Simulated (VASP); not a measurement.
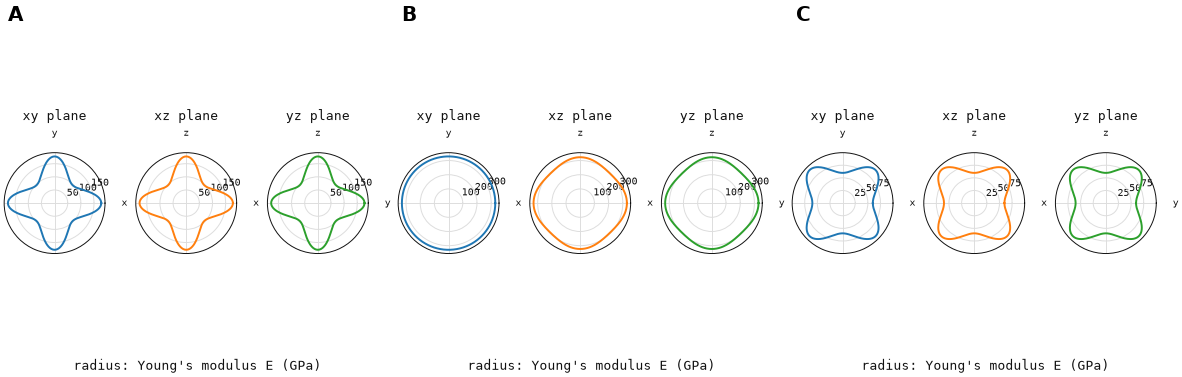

Each panel shows the Young's modulus as a function of direction in the xy, xz and yz planes for one of these solids: AlN, P6_3mc (No. 186), 10.2 Å³/atom; InP, F-43m (No. 216), 24.8 Å³/atom; LaP, Fm-3m (No. 225), 26.2 Å³/atom.

Method: plane-wave DFT, no spin polarisation; elastic constants in Voigt order on the axes of the given cell (VASP 6.6.1). Level: LDA.

Which panel belongs to which solid?

A is LaP (E along x, y, z: 178, 178, 178 GPa); B is AlN (E along x, y, z: 329, 329, 323 GPa); C is InP (E along x, y, z: 59.9, 59.9, 59.9 GPa).

Time and hardware: 3 timed runs behind this (LDA elastic-constant; inputs of 2 to 4 atoms) needed 5.2 to 16 min of wall time each, on one MPI rank of various AMD EPYC and Intel Xeon processors. The hosts were shared with other jobs.
